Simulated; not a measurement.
```
Hf Os
1.0
     3.22415    0.00000    0.00000
     0.00000    3.22415    0.00000
     0.00000    0.00000    3.22415
Hf Os
1 1
Direct
  0.00000 0.00000 0.00000
  0.50000 0.50000 0.50000
```

Space group Pm-3m; computed without spin polarisation.

Method: DFT PBEsol, scalar-relativistic, plane waves, PAW.

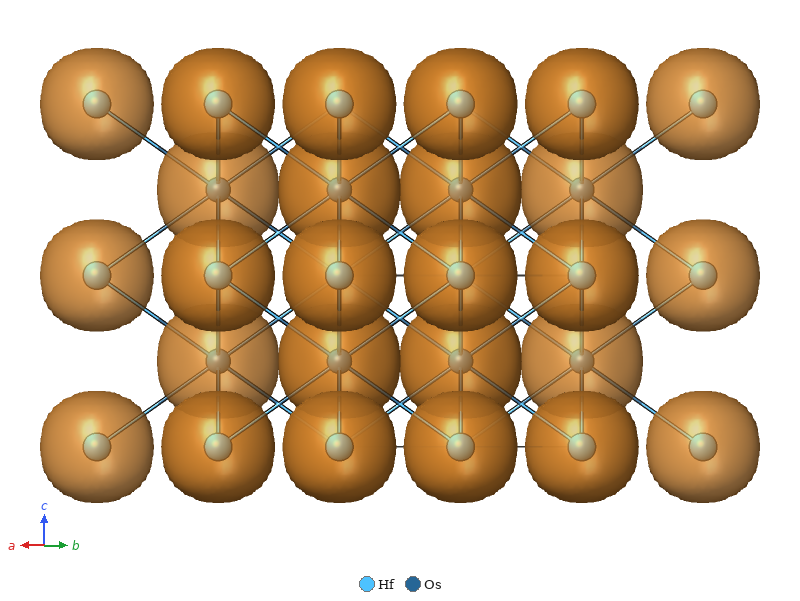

HfOs. Isosurface of the valence electron density at 0.5 e/Å³ (orange), seen along [110]. Sticks mark near contacts.

Question: How is the density connected at this value?

Answer: At this value the density breaks into separate islands; it holds about 85 % of the electrons treated as valence (semicore included). It bridges none of the near contacts. It is pinched off along the shortest Hf–Os (2.79 Å) contacts. On the grid the lowest density along these lines, outside the cores, is 0.35 e/Å³ (Hf–Os, 2.79 Å).

Question: Does the calculation make it a metal, or give it a gap?

Answer: It has no gap at the Fermi level in this calculation.

Timing: a run of the PBEsol cell relaxation behind this (2 atoms in its input) needed 37 s of wall time on one thread of Intel Xeon Platinum 8488C (Sapphire Rapids). The host was shared, and the program was a development build.
